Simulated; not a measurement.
**Geometry relaxation of Sr₂PI (part 1 of 2)**

Sr₂PI (R-3m, 4 atoms in the cell), computed with DFT PBE, scalar-relativistic, plane waves, PAW, no spin polarisation.

The structure derives from an entry of the Crystallography Open Database. It belongs to a series of runs on one base structure; here: Eu -> Sr on all its sites, cell and atoms relaxed.

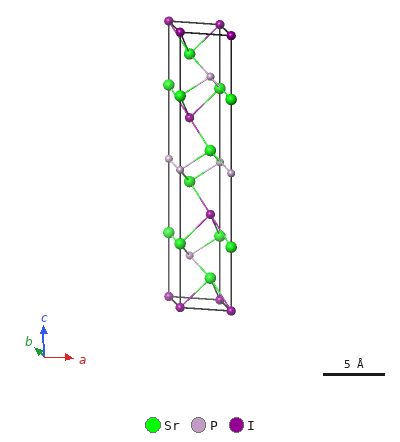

Fig. 1: The starting structure (ball-and-stick view of the cell 3 times as large as that of the calculation, set on its symmetry axes, seen slightly off an axis). An atom can appear more than once, as a periodic image. Near neighbours in the periodic cell (some may lie outside the picture): Sr has 3 I at 3.48 Å and 3 P at 2.97 Å; P has 6 Sr at 2.97 Å; I has 6 Sr at 3.48 Å.

### Results in brief

| quantity | value |
| --- | --- |
| outcome | converged |
| space group (tolerance 0.01 Å) | R-3m (166) |
| electrons treated | 42 |
| free energy | −15362.8380 eV |
| Fermi energy | 6.997 eV |
| gap on the k-point mesh | 1.68 eV |
| pressure | −0.01 GPa |
| final volume | 140.61 Å³ |
| largest force (length of the vector) at the end | under 0.001 eV/Å |
| final cell | a = 8.303 Å, b = 8.303 Å, c = 8.303 Å, α = 31.73°, β = 31.73°, γ = 31.73° |
| hardware | 8 threads of Arm Neoverse V1, 24 GiB of memory available, shared host |
| wall time | 7.5 s (CPU time 53 s) |
| peak memory | 0.6 GiB |

### Input file
```yaml
crystal:
  lattice:
    - [2.2153674657, 1.2790430027, 7.760009971]
    - [-2.2153674657, 1.2790430027, 7.760009971]
    - [0.0, -2.5580860053, 7.760009971]
  atoms:
    - { symbol: Sr, position: [0.2317645494, 0.2317645494, 0.2317645494] }
    - { symbol: Sr, position: [0.7682354506, 0.7682354506, 0.7682354506] }
    - { symbol: P, position: [0.5, 0.5, 0.5] }
    - { symbol: I, position: [0.0, 0.0, 0.0] }
basis:
  ecutwfc: 420
kpoints:
  mp_grid: { grid: [6, 6, 6] }
hamiltonian:
  xc: pbe
scf:
  occupations: { method: gaussian, width: 0.02 }
output:
  forces: true
  stress: true
  eigenvalues: true
relax:
  adjacent_minimum: "off"
  f_tol: 0.01
  max_steps: 50
  cell: { stress_tol: 0.1 }
```

Launch command:
```bash
dft run input.yaml --threads 8 --pin off --max-ram 14336MiB --backend cpu --events-out ev --progress --plain --runs-dir out
```

### Output
```
basis.fft_grid_basis auto: the FFT boxes are laid along the combinations [[1, 0, -1], [0, 1, -1], [0, 0, 1]] of the cell's own vectors, 4.431, 4.431 and 8.171 Å long. The dense box has 30×30×60 points. Along the cell's own vectors, as sized, it would have 60×60×60, 4.00 times as many. Of the 12 symmetry operations that the crystal satisfies within crystal.symmetry.tolerance (time reversal apart; of a slab, those that keep its plane) the dense box along the cell's own vectors carries 12, and the one as laid loses 8 of those. basis.fft_grid_basis: typed keeps the cell's own vectors: state it where this run's energies or levels are differenced outside the engine with another run's, or held beside a run that keeps those vectors.
Engine: dft, aarch64-unknown-linux-gnu
Pseudopotentials: kind: paw
Pseudopotential: Sr, paw, valence charge 10, recommended cutoff 420 eV (normal), Sr.paw
Pseudopotential: P, paw, valence charge 5, recommended cutoff 420 eV (normal), P.paw
Pseudopotential: I, paw, valence charge 17, recommended cutoff 420 eV (normal), I.paw
Functional definition: PBE
  parameter kappa = 0.804
  parameter beta = 0.06672455060314922
  exchange = pbe_x(kappa = kappa, mu = beta*pi^2/3)
  correlation = pbe_c(beta = beta)
Crystal: 4 atoms, lattice volume = 131.930 Å³
Basis set: ecut = 420 eV, 2587 PW (Γ), FFT grids on a1−a3, a2−a3, a3, exchange–correlation on 60×60×120 points (8 copies of the dense FFT grid, shifted against one another)
Bands: 26, of which v1, the nominal top of the filled ones, is band 21 counted from 1 (20 counted from 0)
Symmetry: 12 space group operations
Space group: R-3m (ITA 166), of the structure as read, at distance tolerance 5.1e-5 Å
k-points: 32 of 216
Non-local potential: Sr, projectors of the file, l = 0: 3, l = 1: 2, l = 2: 2
Non-local potential: P, projectors of the file, l = 0: 2, l = 1: 2, l = 2: 2
Non-local potential: I, projectors of the file, l = 0: 2, l = 1: 2, l = 2: 2, l = 3: 2
PAW form: soft (Blöchl's): semilocal exchange-correlation on the pseudo side does not see the compensation charge
PAW one-centre angular grid: Sr, 110 points (default); XC on 64 Gauss nodes
PAW one-centre angular grid: P, 110 points (default); XC on 64 Gauss nodes
PAW one-centre angular grid: I, 590 points (default); XC on 64 Gauss nodes
Initial density: superposition of atomic densities (neutral atoms: chi_scale 0, normalization atom), corrected by the library's trained network
Initial wavefunctions: pseudopotential atomic-orbital guess
Functional: x = pbe(κ = 0.804, μ = 0.2195149727645171), c = pbe(β = 0.06672455060314922)
SCF iter   1: F=—  HF=-15362.782311 eV  |F-HF|=—  |Δ(HF+E_count)|=         —  Δρ=6.99e-4  dr2=1.01e-3  ethr=1.77e-3  ⟨swp⟩=11.9  Hψ=5555  notcnv=0
preconditioner: auto → Resta (q_TF=auto, 2.254 Å⁻¹)  ε∞=2.7  [insulator: Δε(μ)=1.529 eV  Ē_g=13.069 eV  σ=0.020 eV  W_gap=1.00  n_scr=28 (ndim 8)  ℏωp=17.1 eV  f_vac=0.002  D(μ)=0.00/eV (n_scr^D=0)  ε∞_Penn≈2.7]
SCF iter   2: F=—  HF=-15362.782143 eV  |F-HF|=—  |Δ(HF+E_count)|=   1.68e-4  Δρ=5.77e-4  dr2=8.18e-4  ethr=2.41e-6  ⟨swp⟩=3.5  Hψ=2454  notcnv=0  defer=31
SCF iter   3: F=—  HF=-15362.782054 eV  |F-HF|=—  |Δ(HF+E_count)|=   8.86e-5  Δρ=2.26e-4  dr2=1.12e-4  ethr=1.95e-6  ⟨swp⟩=3.0  Hψ=1625  notcnv=0  defer=31
SCF iter   4: F=—  HF=-15362.782091 eV  |F-HF|=—  |Δ(HF+E_count)|=   3.70e-5  Δρ=8.45e-5  dr2=9.41e-6  ethr=2.67e-7  ⟨swp⟩=2.1  Hψ=1249  notcnv=0  defer=31
SCF iter   5: F=—  HF=-15362.782096 eV  |F-HF|=—  |Δ(HF+E_count)|=   4.43e-6  Δρ=3.43e-5  dr2=2.28e-6  ethr=2.24e-8  ⟨swp⟩=2.0  Hψ=1239  notcnv=0  defer=31
SCF iter   6: F=—  HF=-15362.782095 eV  |F-HF|=—  |Δ(HF+E_count)|=   6.33e-7  Δρ=1.21e-5  dr2=2.50e-7  ethr=5.43e-9  ⟨swp⟩=2.9  Hψ=1454  notcnv=0  defer=31
SCF iter   7: F=-15362.782095 eV  HF=-15362.782095 eV  |F-HF|=2.40e-8  |Δ(HF+E_count)|=   7.46e-8  Δρ=3.61e-6  dr2=3.13e-8  ethr=2.38e-10  ⟨swp⟩=13.1  Hψ=4602  notcnv=0
SCF 1 converged in 7 iterations: F = -15362.782095 eV  dr2 = 3.13e-8
  greatest PAW one-centre occupation: 0.999 electrons in one spin orbital (limit 2), on the I atom at site 3 (counted from 0), in its partial waves of l = 2
relax step   1: F+E_penalty+E_count = -15362.78209506 eV  Δ(F+E_penalty+E_count) = +0.000e0 eV  max|allowed force component| = 7.883e-2 eV/Å  Δτ_max = 0.0000 Å  P = +2.211 GPa  Ω = 131.930 Å³  (7 SCF iters, dr2 threshold 1.00e-7 eV, accepted)
Crystal: 4 atoms, lattice volume = 140.294 Å³
Basis set: ecut = 420 eV, 2787 PW (Γ), FFT grids on a1−a3, a2−a3, a3, exchange–correlation on 60×60×120 points (8 copies of the dense FFT grid, shifted against one another)
Initial density: handed on by an earlier stage of this run
Initial wavefunctions: those handed on with the density
iter 1 solved again at ethr=2.44e-4 eV; its pass at ethr=3.10e-3 eV (dr2=1.02e-1 eV) is discarded
SCF iter   1: F=—  HF=-15362.864714 eV  |F-HF|=—  |Δ(HF+E_count)|=         —  Δρ=3.73e-3  dr2=1.06e-1  ethr=2.44e-4  ⟨swp⟩=2.0  Hψ=5624  notcnv=0
preconditioner: auto → Resta (q_TF=auto, 2.231 Å⁻¹)  ε∞=4.4  [insulator: Δε(μ)=1.353 eV  Ē_g=6.340 eV  σ=0.020 eV  W_gap=1.00  n_scr=28 (ndim 8)  ℏωp=11.7 eV  f_vac=0.007  D(μ)=0.00/eV (n_scr^D=0)  ε∞_Penn≈4.4]
SCF iter   2: F=—  HF=-15362.839048 eV  |F-HF|=—  |Δ(HF+E_count)|=   2.57e-2  Δρ=1.72e-3  dr2=2.92e-2  ethr=2.44e-4  ⟨swp⟩=3.6  Hψ=1267  notcnv=0
SCF iter   3: F=—  HF=-15362.829614 eV  |F-HF|=—  |Δ(HF+E_count)|=   9.43e-3  Δρ=7.36e-4  dr2=2.32e-3  ethr=6.96e-5  ⟨swp⟩=3.9  Hψ=1609  notcnv=0  defer=32
SCF iter   4: F=—  HF=-15362.829020 eV  |F-HF|=—  |Δ(HF+E_count)|=   5.94e-4  Δρ=2.71e-4  dr2=2.25e-4  ethr=5.53e-6  ⟨swp⟩=2.7  Hψ=1459  notcnv=0  defer=32
SCF iter   5: F=—  HF=-15362.829023 eV  |F-HF|=—  |Δ(HF+E_count)|=   2.90e-6  Δρ=7.24e-5  dr2=9.81e-6  ethr=5.35e-7  ⟨swp⟩=2.8  Hψ=1470  notcnv=0  defer=32
SCF iter   6: F=—  HF=-15362.829028 eV  |F-HF|=—  |Δ(HF+E_count)|=   5.00e-6  Δρ=2.70e-5  dr2=1.45e-6  ethr=2.33e-8  ⟨swp⟩=2.0  Hψ=1481  notcnv=0  defer=32
SCF iter   7: F=-15362.829029 eV  HF=-15362.829029 eV  |F-HF|=1.04e-7  |Δ(HF+E_count)|=   1.32e-6  Δρ=6.61e-6  dr2=1.27e-7  ethr=9.52e-10  ⟨swp⟩=14.6  Hψ=4875  notcnv=0
SCF 2 converged in 7 iterations: F = -15362.829029 eV  dr2 = 1.27e-7
relax step   2: F+E_penalty+E_count = -15362.82902915 eV  Δ(F+E_penalty+E_count) = -4.693e-2 eV  max|allowed force component| = 2.513e-1 eV/Å  Δτ_max = 0.0153 Å  P = -0.215 GPa  Ω = 140.294 Å³  energy of the carried Pulay correction = -4.321e-4 eV  (7 SCF iters, dr2 threshold 4.00e-7 eV, accepted)
Crystal: 4 atoms, lattice volume = 142.391 Å³
Basis set: ecut = 420 eV, 2811 PW (Γ), FFT grids on a1−a3, a2−a3, a3, exchange–correlation on 60×60×120 points (8 copies of the dense FFT grid, shifted against one another)
iter 1 solved again at ethr=6.98e-5 eV; its pass at ethr=3.10e-3 eV (dr2=2.93e-2 eV) is discarded
SCF iter   1: F=—  HF=-15362.830868 eV  |F-HF|=—  |Δ(HF+E_count)|=         —  Δρ=3.98e-3  dr2=3.09e-2  ethr=6.98e-5  ⟨swp⟩=3.0  Hψ=6140  notcnv=0
preconditioner: auto → Resta (q_TF=auto, 2.226 Å⁻¹)  ε∞=4.4  [insulator: Δε(μ)=1.894 eV  Ē_g=6.348 eV  σ=0.020 eV  W_gap=1.00  n_scr=28 (ndim 8)  ℏωp=11.6 eV  f_vac=0.011  D(μ)=0.00/eV (n_scr^D=0)  ε∞_Penn≈4.4]
SCF iter   2: F=—  HF=-15362.823545 eV  |F-HF|=—  |Δ(HF+E_count)|=   7.32e-3  Δρ=2.09e-3  dr2=7.94e-3  ethr=6.98e-5  ⟨swp⟩=3.4  Hψ=1387  notcnv=0
SCF iter   3: F=—  HF=-15362.822037 eV  |F-HF|=—  |Δ(HF+E_count)|=   1.51e-3  Δρ=4.62e-4  dr2=4.37e-4  ethr=1.89e-5  ⟨swp⟩=3.1  Hψ=1718  notcnv=0
SCF iter   4: F=—  HF=-15362.822107 eV  |F-HF|=—  |Δ(HF+E_count)|=   6.95e-5  Δρ=1.50e-4  dr2=6.41e-5  ethr=1.04e-6  ⟨swp⟩=2.1  Hψ=1307  notcnv=0
SCF iter   5: F=—  HF=-15362.822115 eV  |F-HF|=—  |Δ(HF+E_count)|=   8.04e-6  Δρ=4.68e-5  dr2=6.06e-6  ethr=1.53e-7  ⟨swp⟩=2.0  Hψ=1503  notcnv=0
SCF iter   6: F=—  HF=-15362.822118 eV  |F-HF|=—  |Δ(HF+E_count)|=   2.80e-6  Δρ=1.37e-5  dr2=5.63e-7  ethr=1.44e-8  ⟨swp⟩=2.0  Hψ=1263  notcnv=0
SCF iter   7: F=-15362.822118 eV  HF=-15362.822118 eV  |F-HF|=1.61e-9  |Δ(HF+E_count)|=   8.67e-8  Δρ=4.65e-6  dr2=3.12e-8  ethr=9.52e-10  ⟨swp⟩=9.3  Hψ=4475  notcnv=0
SCF 3 converged in 7 iterations: F = -15362.822118 eV  dr2 = 3.12e-8
relax step   3: F+E_penalty+E_count = -15362.82211762 eV  Δ(F+E_penalty+E_count) = +6.912e-3 eV  max|allowed force component| = 2.910e-1 eV/Å  Δτ_max = 0.0766 Å  P = -0.071 GPa  Ω = 142.391 Å³  energy of the carried Pulay correction = -5.364e-4 eV  (7 SCF iters, dr2 threshold 4.00e-7 eV, rejected (line search))
Crystal: 4 atoms, lattice volume = 140.608 Å³
iter 1 solved again at ethr=2.38e-5 eV; its pass at ethr=3.10e-3 eV (dr2=1.00e-2 eV) is discarded
SCF iter   1: F=—  HF=-15362.840916 eV  |F-HF|=—  |Δ(HF+E_count)|=         —  Δρ=2.30e-3  dr2=1.06e-2  ethr=2.38e-5  ⟨swp⟩=3.0  Hψ=6536  notcnv=0
preconditioner: auto → Resta (q_TF=auto, 2.231 Å⁻¹)  ε∞=4.5  [insulator: Δε(μ)=1.672 eV  Ē_g=6.301 eV  σ=0.020 eV  W_gap=1.00  n_scr=28 (ndim 8)  ℏωp=11.7 eV  f_vac=0.003  D(μ)=0.00/eV (n_scr^D=0)  ε∞_Penn≈4.5]
SCF iter   2: F=—  HF=-15362.838183 eV  |F-HF|=—  |Δ(HF+E_count)|=   2.73e-3  Δρ=1.19e-3  dr2=2.75e-3  ethr=2.38e-5  ⟨swp⟩=3.2  Hψ=1318  notcnv=0
SCF iter   3: F=—  HF=-15362.837453 eV  |F-HF|=—  |Δ(HF+E_count)|=   7.30e-4  Δρ=2.70e-4  dr2=2.04e-4  ethr=6.55e-6  ⟨swp⟩=2.7  Hψ=1446  notcnv=0
SCF iter   4: F=—  HF=-15362.837453 eV  |F-HF|=—  |Δ(HF+E_count)|=   3.01e-7  Δρ=9.33e-5  dr2=2.87e-5  ethr=4.86e-7  ⟨swp⟩=2.2  Hψ=1487  notcnv=0
SCF iter   5: F=—  HF=-15362.837456 eV  |F-HF|=—  |Δ(HF+E_count)|=   2.27e-6  Δρ=2.15e-5  dr2=1.98e-6  ethr=6.84e-8  ⟨swp⟩=2.0  Hψ=1499  notcnv=0
SCF iter   6: F=—  HF=-15362.837457 eV  |F-HF|=—  |Δ(HF+E_count)|=   1.76e-6  Δρ=6.79e-6  dr2=1.10e-7  ethr=4.72e-9  ⟨swp⟩=2.2  Hψ=1247  notcnv=0
SCF iter   7: F=—  HF=-15362.837458 eV  |F-HF|=—  |Δ(HF+E_count)|=   1.26e-7  Δρ=1.61e-6  dr2=6.35e-9  ethr=2.62e-10  ⟨swp⟩=2.0  Hψ=1295  notcnv=0
SCF iter   8: F=—  HF=-15362.837458 eV  |F-HF|=—  |Δ(HF+E_count)|=   5.48e-9  Δρ=5.55e-7  dr2=7.47e-10  ethr=1.51e-11  ⟨swp⟩=2.0  Hψ=1248  notcnv=0
SCF iter   9: F=-15362.837458 eV  HF=-15362.837458 eV  |F-HF|=2.18e-11  |Δ(HF+E_count)|=  1.38e-10  Δρ=1.93e-7  dr2=9.35e-11  ethr=1.00e-12  ⟨swp⟩=9.0  Hψ=4519  notcnv=0
SCF 4 converged in 9 iterations: F = -15362.837458 eV  dr2 = 9.35e-11
relax step   4: F+E_penalty+E_count = -15362.83745761 eV  Δ(F+E_penalty+E_count) = -8.428e-3 eV  max|allowed force component| = 2.874e-4 eV/Å  Δτ_max = 0.0340 Å  P = -0.013 GPa  Ω = 140.608 Å³  energy of the carried Pulay correction = -4.478e-4 eV  (9 SCF iters, accepted)
Basis set: ecut = 420 eV, 2787 PW (Γ), FFT grids on a1−a3, a2−a3, a3, exchange–correlation on 64×64×120 points (8 copies of the dense FFT grid, shifted against one another)
Initial wavefunctions: pseudopotential atomic-orbital guess (no wavefunctions were taken with the density)
iter 1 solved again at ethr=2.13e-6 eV; its pass at ethr=3.10e-3 eV (dr2=8.96e-4 eV) is discarded
SCF iter   1: F=—  HF=-15362.827650 eV  |F-HF|=—  |Δ(HF+E_count)|=         —  Δρ=5.16e-4  dr2=1.39e-5  ethr=2.13e-6  ⟨swp⟩=3.9  Hψ=7881  notcnv=0
preconditioner: auto → Resta (q_TF=auto, 2.231 Å⁻¹)  ε∞=4.4  [insulator: Δε(μ)=1.686 eV  Ē_g=6.334 eV  σ=0.020 eV  W_gap=1.00  n_scr=28 (ndim 8)  ℏωp=11.7 eV  f_vac=0.004  D(μ)=0.00/eV (n_scr^D=0)  ε∞_Penn≈4.4]
SCF iter   2: F=—  HF=-15362.835433 eV  |F-HF|=—  |Δ(HF+E_count)|=   7.78e-3  Δρ=2.60e-4  dr2=2.52e-6  ethr=3.31e-8  ⟨swp⟩=2.8  Hψ=1537  notcnv=0
SCF iter   3: F=—  HF=-15362.837577 eV  |F-HF|=—  |Δ(HF+E_count)|=   2.14e-3  Δρ=1.04e-4  dr2=6.62e-7  ethr=6.00e-9  ⟨swp⟩=2.6  Hψ=1403  notcnv=0
SCF iter   4: F=—  HF=-15362.837969 eV  |F-HF|=—  |Δ(HF+E_count)|=   3.92e-4  Δρ=4.88e-6  dr2=3.13e-8  ethr=1.58e-9  ⟨swp⟩=2.0  Hψ=1149  notcnv=0
SCF iter   5: F=—  HF=-15362.837970 eV  |F-HF|=—  |Δ(HF+E_count)|=   5.74e-7  Δρ=1.30e-6  dr2=6.82e-9  ethr=7.45e-11  ⟨swp⟩=2.0  Hψ=1135  notcnv=0
SCF iter   6: F=—  HF=-15362.837970 eV  |F-HF|=—  |Δ(HF+E_count)|=   5.62e-9  Δρ=3.68e-7  dr2=4.49e-10  ethr=1.62e-11  ⟨swp⟩=2.0  Hψ=1099  notcnv=0
SCF iter   7: F=-15362.837970 eV  HF=-15362.837970 eV  |F-HF|=7.28e-12  |Δ(HF+E_count)|=  1.73e-10  Δρ=1.46e-7  dr2=7.04e-11  ethr=1.00e-12  ⟨swp⟩=7.9  Hψ=4211  notcnv=0
SCF 5 converged in 7 iterations: F = -15362.837970 eV  dr2 = 7.04e-11
relax step   5: F+E_penalty+E_count = -15362.83796968 eV  Δ(F+E_penalty+E_count) = -5.121e-4 eV  max|allowed force component| = 2.409e-4 eV/Å  Δτ_max = 0.0000 Å  P = -0.010 GPa  Ω = 140.608 Å³  stress off target by 5.61e-2 GPa  SCF on the basis re-selected at this cell (its energy is not comparable with the rows above)  (7 SCF iters)
```
